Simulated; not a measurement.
# InGaP2 (R3m): notebook

One crystal, InGaP2, is run at these levels: PBEsol; tasks: relaxation of cell and atoms.

Program: an electronic-structure code. These are calculated values, not measurements. Logs are shortened: lines on timing, memory, paths and dates and some standing lists are left out, and cuts for length are marked.

## Step 1: The crystal as given

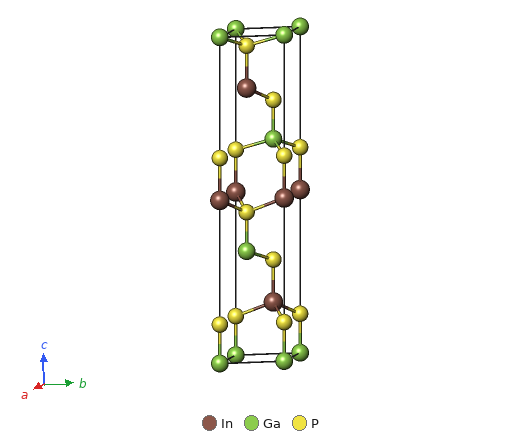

The structure, seen slightly off an axis (indium brown, gallium green, phosphorus yellow).

The cell comes from a database or a generator and needn't be the stable form of this composition.

## Step 2: Relaxation of cell and atoms, PBEsol, target pressure 20 GPa, at which the enthalpy is minimised

input.yaml

```yaml
crystal:
  lattice:
    - [2.0273717651, 1.1705036343, 6.6343427726]
    - [-2.0273717651, 1.1705036343, 6.6343427726]
    - [0.0, -2.3410072687, 6.6343427726]
  atoms:
    - { symbol: In, position: [0.499753, 0.499753, 0.499753] }
    - { symbol: Ga, position: [0.999781, 0.999781, 0.999781] }
    - { symbol: P, position: [0.370042, 0.370042, 0.370042] }
    - { symbol: P, position: [0.880425, 0.880425, 0.880425] }
hamiltonian:
  xc: pbesol
  pseudopotentials: { kind: paw }
kpoints:
  mp_grid: { grid: [8, 8, 8] }
scf:
  occupations: { method: fermi_dirac, width: 0.05 }
output:
  forces: true
  stress: true
  eigenvalues: true
relax:
  f_tol: 0.01
  max_steps: 40
  cell: { stress_tol: 0.05, p_target: 20.0 }
```

Potentials or basis: built-in PAW.

Run with:

```bash
$ dft run input.yaml --threads 2 --pin off --max-ram 5632MiB --backend cpu --events-out ev --progress --plain --runs-dir out
```

Output:

```text
Warning: RAYON_NUM_THREADS=2 ignored (pool sized by the plan → 2); use --threads N
basis.fft_grid_basis auto: the FFT boxes are laid along the combinations [[1, 0, -1], [0, 1, -1], [0, 0, 1]] of the cell's own vectors, 4.055, 4.055 and 7.035 Å long. The dense box has 30×30×48 points. Along the cell's own vectors, as sized, it would have 48×48×48, 2.56 times as many. Of the 6 symmetry operations that the crystal satisfies within crystal.symmetry.tolerance (time reversal apart; of a slab, those that keep its plane) the dense box along the cell's own vectors carries 6, and the one as laid loses 4 of those. basis.fft_grid_basis: typed keeps the cell's own vectors: state it where this run's energies or levels are differenced outside the engine with another run's, or held beside a run that keeps those vectors.
Engine: dft, x86_64-unknown-linux-gnu
Pseudopotentials: kind: paw
Pseudopotential: In, paw, valence charge 13, recommended cutoff 420 eV (normal), In.paw
Pseudopotential: Ga, paw, valence charge 13, recommended cutoff 420 eV (normal), Ga.paw
Pseudopotential: P, paw, valence charge 5, recommended cutoff 420 eV (normal), P.paw
Functional definition: PBEsol
  exchange = pbesol_x
  correlation = pbesol_c
Crystal: 4 atoms, lattice volume = 94.462 Å³
Basis set: ecut = 420 eV, 1853 PW (Γ), FFT grids on a1−a3, a2−a3, a3, exchange–correlation on 60×60×96 points (8 copies of the dense FFT grid, shifted against one another)
Bands: 22, of which v1, the nominal top of the filled ones, is band 18 counted from 1 (17 counted from 0)
Symmetry: 6 space group operations
Space group: R3m (ITA 160), of the structure as read, at distance tolerance 4.6e-5 Å
k-points: 65 of 512 (time reversal used)
Non-local potential: In, projectors of the file, l = 0: 2, l = 1: 2, l = 2: 2, l = 3: 2
Non-local potential: Ga, projectors of the file, l = 0: 2, l = 1: 2, l = 2: 3, l = 3: 1
Non-local potential: P, projectors of the file, l = 0: 2, l = 1: 2, l = 2: 2
PAW form: soft (Blöchl's): semilocal exchange-correlation on the pseudo side does not see the compensation charge
PAW frozen core: In, regenerated for the run's functional, and the local potential with it (the file was generated under x = pbe(κ = 0.804, μ = 0.2195149727645171), c = pbe(β = 0.06672455060314922))
PAW frozen core: Ga, regenerated for the run's functional, and the local potential with it (the file was generated under x = pbe(κ = 0.804, μ = 0.2195149727645171), c = pbe(β = 0.06672455060314922))
PAW frozen core: P, regenerated for the run's functional, and the local potential with it (the file was generated under x = pbe(κ = 0.804, μ = 0.2195149727645171), c = pbe(β = 0.06672455060314922))
PAW one-centre angular grid: In, 590 points (default); XC on 64 Gauss nodes
PAW one-centre angular grid: Ga, 590 points (default); XC on 64 Gauss nodes
PAW one-centre angular grid: P, 110 points (default); XC on 64 Gauss nodes
Initial density: superposition of atomic densities (neutral atoms: chi_scale 0, normalization atom), corrected by the library's trained network
Initial wavefunctions: pseudopotential atomic-orbital guess
Functional: x = pbesol(κ = 0.804, μ = 0.12345679012345678), c = pbesol(β = 0.046)
SCF iter   1: F=—  HF=-10749.762608 eV  |F-HF|=—  |Δ(HF+E_count)|=         —  Δρ=4.94e-3  dr2=4.08e-2  ethr=1.77e-3  ⟨swp⟩=6.6  Hψ=7502  notcnv=0
preconditioner: auto → Resta (q_TF=auto, 2.323 Å⁻¹)  ε∞=3.9  [insulator: Δε(μ)=0.480 eV  Ē_g=13.347 eV  σ=0.050 eV  W_gap=0.98  n_scr=22 (ndim 8)  ℏωp=22.9 eV  f_vac=0.020  D(μ)=0.00/eV (n_scr^D=0)  ε∞_Penn≈3.9]
SCF iter   2: F=—  HF=-10749.748160 eV  |F-HF|=—  |Δ(HF+E_count)|=   1.44e-2  Δρ=2.25e-3  dr2=7.39e-3  ethr=1.13e-4  ⟨swp⟩=2.0  Hψ=2425  notcnv=0
SCF iter   3: F=—  HF=-10749.746610 eV  |F-HF|=—  |Δ(HF+E_count)|=   1.55e-3  Δρ=7.19e-4  dr2=5.57e-4  ethr=2.05e-5  ⟨swp⟩=2.0  Hψ=2592  notcnv=0
SCF iter   4: F=—  HF=-10749.746547 eV  |F-HF|=—  |Δ(HF+E_count)|=   6.28e-5  Δρ=3.29e-4  dr2=1.69e-4  ethr=1.55e-6  ⟨swp⟩=2.0  Hψ=2601  notcnv=0
SCF iter   5: F=—  HF=-10749.746600 eV  |F-HF|=—  |Δ(HF+E_count)|=   5.30e-5  Δρ=1.29e-4  dr2=2.18e-5  ethr=4.69e-7  ⟨swp⟩=2.0  Hψ=2612  notcnv=0
SCF iter   6: F=—  HF=-10749.746612 eV  |F-HF|=—  |Δ(HF+E_count)|=   1.15e-5  Δρ=4.28e-5  dr2=2.16e-6  ethr=6.05e-8  ⟨swp⟩=2.0  Hψ=2660  notcnv=0
[... 83 lines left out ...]
Entropy (-TS):   -0.000003 eV (-0.001 meV/atom)
Fermi energy:    10.148393 eV
--- Per-component energies (eV) ---
  E_band       = -42.495830
  E_kinetic    = 512.663020
  E_local      = -3380.753002  (includes V_loc(G=0)·N_el)
  E_nonlocal   = 864.141035
  E_hartree    = 1488.586489
  E_xc         = -410.061101
  E_vxc        = -287.276298  (∫ρ·V_xc dr)
  E_paw        = -7141.676276  (= ΣΔE_a)
  E_vpaw       = -728.443520  (= ΣTr[D̂ρ^β])
  E_aug_tail   = -0.000098  (compensation charges beyond the density's cutoff)
  E_ewald      = -2683.067157
  E_core_change = 1.191072  (= ΣΔE_core)
  E_smearing   = -0.000003  (= −TS)
  E_closure    = 0.000000  (closes the sum)
  Σ components = -10748.976020   (vs F -10748.976020, Δ=0.00e0)
--- Forces (eV/Å), atoms counted from 1 ---
  atom   1  In     0.00000000    -0.00000000     0.00052106
  atom   2  Ga     0.00000000     0.00000000    -0.00013155
  atom   3  P      0.00000000     0.00000000    -0.00050736
  atom   4  P      0.00000000    -0.00000000     0.00011830
  max |Σ_I F_I| component: 4.46e-7 eV/Å
--- Stress (GPa, compression-positive) ---
       19.976035       0.000000      -0.000000
        0.000000      19.976035      -0.000000
       -0.000000      -0.000000      19.983498
  P = ⅓ Tr σ = 19.9785 GPa (199.785 kbar)
--- Band table (eV; the first three rows and the last of 65) ---
  k-point 0: bands = ["-5.7301", "-5.6091", "-5.6091", "-5.4840", "-5.4840", "-5.2384", "-5.0737", "-5.0737", "-4.8334", "-4.8334", "-3.9885", "-1.4033", "2.0470", "7.9844", "7.9844", "9.3265", "9.7316", "9.7316", "11.1533", "11.9798", "13.1908", "13.1908"]
  k-point 1: bands = ["-5.7282", "-5.6208", "-5.6004", "-5.4889", "-5.4829", "-5.2305", "-5.1017", "-5.0553", "-4.8477", "-4.8302", "-3.7550", "-1.2540", "2.2217", "6.7385", "7.7124", "8.3953", "9.0907", "9.2761", "11.9724", "12.5816", "13.0715", "13.7513"]
  k-point 2: bands = ["-5.7312", "-5.6403", "-5.5802", "-5.4994", "-5.4792", "-5.2640", "-5.0971", "-5.0174", "-4.8774", "-4.8149", "-3.1137", "-0.8554", "2.6072", "5.0182", "6.3754", "7.1850", "8.1986", "8.4664", "11.7798", "12.7884", "13.3173", "14.8793"]
  k-point 64: bands = ["-5.7232", "-5.6068", "-5.6068", "-5.4814", "-5.4814", "-5.2704", "-5.0783", "-5.0783", "-4.8347", "-4.8347", "-3.2941", "-2.7757", "5.1125", "5.3315", "8.2010", "8.2010", "9.2540", "9.2540", "11.2567", "12.6766", "13.7003", "13.7003"]
--- Relaxed structure (6 steps of the walk, 6 accepted, 1 SCFs on fresh bases) ---
  F+E_penalty+E_count = -10748.97601986 eV   max|allowed force component| = 5.209e-4 eV/Å   (the final SCF, on the basis selected at the relaxed cell)
  cell:  # Å, volume = 75.7378 Å³
    - [1.8755168429296558, 1.0828301541194991, 6.215556129593462]
    - [-1.8755168429296558, 1.0828301541194991, 6.215556129593462]
    - [-7.154278719813571e-33, -2.1656603082858417, 6.215556129585301]
  atoms:
    - { symbol: In, position: [0.4975376638879784, 0.4975376638879784, 0.4975376638879784] }
    - { symbol: Ga, position: [1.001030474798429, 1.001030474798429, 1.0010304747984295] }
    - { symbol: P, position: [0.36937687380378864, 0.36937687380378864, 0.3693768738037887] }
    - { symbol: P, position: [0.8820559875098046, 0.8820559875098046, 0.8820559875098047] }
```

Wall time 48 s (2 threads of Intel Xeon Platinum 8259CL at 2.50GHz (Skylake/Cascade Lake), shared host); peak memory 0.52 GiB.

Results:

- Free energy: -10748.9760 eV
- Relaxed volume: 18.93 Å³/atom
- Relaxed cell: a = 6.582 Å, b = 6.582 Å, c = 6.582 Å, α = 33.11°, β = 33.11°, γ = 33.11°
- Space group after relaxing (to 0.05 Å): R3m (No. 160)
- Energy change on relaxing (the enthalpy is what falls): +192.6 meV/atom
- Ionic steps: 7
- Pressure after relaxing: 20.0 GPa
- Band gap on the k mesh: 0.85 eV, indirect (least direct gap 1.42 eV)

Step by step:
```tsv
step	energy change (eV)	largest force (eV/Å)	volume (Å³)
1	0.0000	0.0560	94.46
2	0.2661	0.5141	81.30
3	1.0209	0.1292	73.89
4	0.7446	0.0236	75.92
5	0.7660	0.0106	75.75
6	0.7671	0.0006	75.74
7	0.7706	0.0005	75.74
```

Final structure:
```
In Ga P
1.0
     1.87552    1.08283    6.21556
    -1.87552    1.08283    6.21556
     0.00000   -2.16566    6.21556
In Ga P
1 1 2
Direct
  0.49754 0.49754 0.49754
  0.00103 0.00103 0.00103
  0.36938 0.36938 0.36938
  0.88206 0.88206 0.88206
```

Caveat: the volume moved by over 15 % within the run, which can make the end points rough; the plane-wave basis is chosen anew once the cell has moved, so the energies of steps on either side of that aren't comparable; spin-orbit coupling is left out, which moves the levels of the heavy elements; the PAW data sets come from PBE, with cores solved anew for the run's functional, which leaves a small shift of forces and pressure.

## Step 3: Relaxation of cell and atoms, PBEsol, target pressure 30 GPa, at which the enthalpy is minimised

Edit input.yaml of step 2 so:

```diff
@@ -24,2 +24,2 @@
   max_steps: 40
-  cell: { stress_tol: 0.05, p_target: 20.0 }
+  cell: { stress_tol: 0.05, p_target: 30.0 }
```

Potentials or basis: built-in PAW.

Run with:

```bash
$ dft run input.yaml --threads 2 --pin off --max-ram 5632MiB --backend cpu --events-out ev --progress --plain --runs-dir out
```

Wall time 55 s (2 threads of Intel Xeon Platinum 8259CL at 2.50GHz (Skylake/Cascade Lake), shared host); peak memory 0.5 GiB.

The run converged. Its results:

```yaml
Free_energy: -10748.3088 eV
Relaxed_volume: 17.85 Å³/atom
Relaxed_cell: a = 6.474 Å, b = 6.474 Å, c = 6.474 Å, α = 32.95°, β = 32.95°, γ = 32.95°
Space_group_after_relaxing_to_0.05_Å: R3m (No. 160)
Energy_change_on_relaxing_the_enthalpy_is_what_falls: +359.4 meV/atom
Ionic_steps: 8
Pressure_after_relaxing: 30.0 GPa
Band_gap_on_the_k_mesh: 0.63 eV, indirect (least direct gap 1.64 eV)
```

Forces on the atoms (eV/Å):
```
In   0.000  0.000  0.002
Ga   0.000  0.000  0.000
P    0.000  0.000 -0.002
P    0.000  0.000  0.000
```

Step by step:
| step | energy change (eV) | largest force (eV/Å) | volume (Å³) |
| --- | --- | --- | --- |
| 1 | 0.0000 | 0.0560 | 94.46 |
| 2 | 0.2671 | 0.4536 | 81.23 |
| 3 | 1.7728 | 0.2002 | 69.76 |
| 4 | 1.3799 | 0.0535 | 71.71 |
| 5 | 1.4285 | 0.0270 | 71.45 |
| 6 | 1.4301 | 0.0133 | 71.44 |
| 7 | 1.4338 | 0.0023 | 71.42 |
| 8 | 1.4378 | 0.0023 | 71.42 |

Final structure:
```
CELL_PARAMETERS angstrom
1.83589 1.05995 6.11689
-1.83589 1.05995 6.11689
0.00000 -2.11990 6.11689
ATOMIC_POSITIONS crystal
In 0.49683 0.49683 0.49683
Ga 0.00133 0.00133 0.00133
P 0.36917 0.36917 0.36917
P 0.88267 0.88267 0.88267
```

Levels at points of the mesh, in eV from the valence-band top:
| k point | band 15 | band 16 | band 17 | band 18 | band 19 | band 20 | band 21 | band 22 |
| --- | --- | --- | --- | --- | --- | --- | --- | --- |
| (0.00, 0.00, 0.00) | -1.93 | -0.50 | 0.00 | 0.00 | 1.64 | 2.38 | 3.34 | 3.34 |
| (0.00, 0.00, -0.50) | -4.49 | -4.31 | -3.42 | -2.28 | 1.28 | 2.65 | 4.47 | 4.55 |
| (0.00, -0.50, -0.50) | -3.85 | -3.83 | -1.87 | -1.49 | 0.63 | 1.13 | 1.89 | 4.20 |
| (-0.50, -0.50, -0.50) | -1.71 | -1.71 | -0.51 | -0.51 | 1.64 | 3.10 | 3.85 | 3.85 |

Caveat: the volume moved by over 15 % within the run, which can make the end points rough; the plane-wave basis is chosen anew once the cell has moved, so the energies of steps on either side of that aren't comparable; spin-orbit coupling is left out, which moves the levels of the heavy elements; the PAW data sets come from PBE, with cores solved anew for the run's functional, which leaves a small shift of forces and pressure. A k mesh can miss the band edges.
